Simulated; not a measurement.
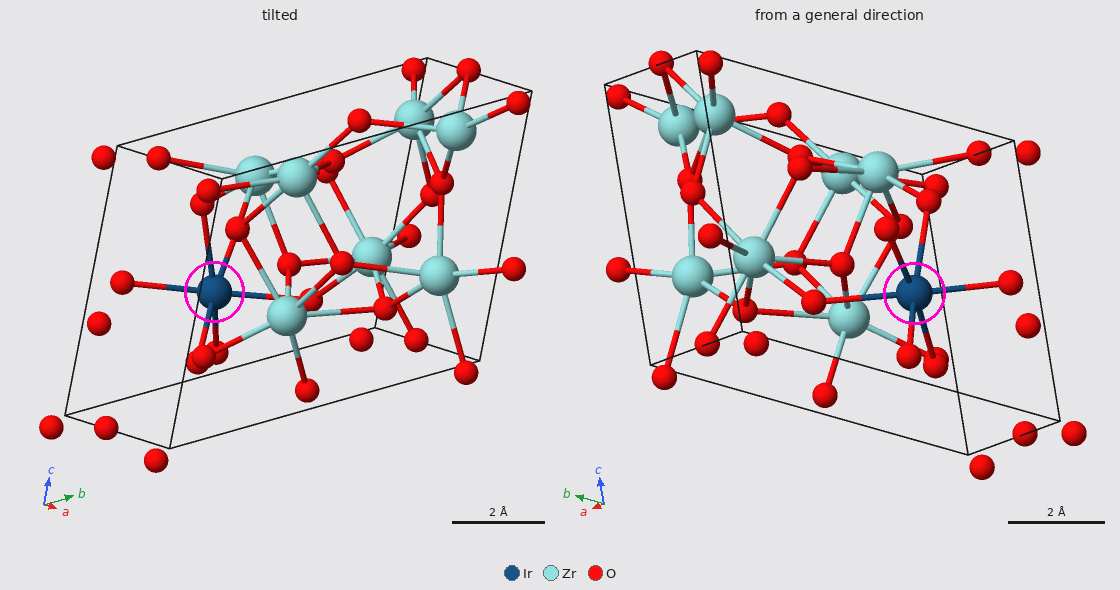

Ball-and-stick model, viewed slightly off an axis and from a general direction. The wireframe shows the supercell. The host is ZrO2, in a cell of 24 sites, and the cell carries a charge of -1. A ring marks the defect's site.

### Which defect is modelled here, and what are its neighbours?

Iridium on a zirconium site (a substitutional impurity). It is bonded to six O at about 2.0 to 2.2 Å. Not all metal-metal contacts are counted.

The calculation: DFT PBE, scalar-relativistic, plane waves, PAW, with a cutoff energy of 420 eV, the zone sampled with 2×2×2 points, Gaussian smearing of 0.01 eV, collinear spins.

### Does the calculation give a net moment?

No net moment.

The atoms were relaxed in the host's cell with DFT PBE, scalar-relativistic, plane waves, PAW.

Time and hardware: the PBE relaxation behind this (24 atoms in its input) needed 74 s (wall time) on 4 threads of Intel Xeon 6975P-C (Granite Rapids), with a peak memory of 1.4 GiB. The machine was shared with other jobs. The program was a development build.
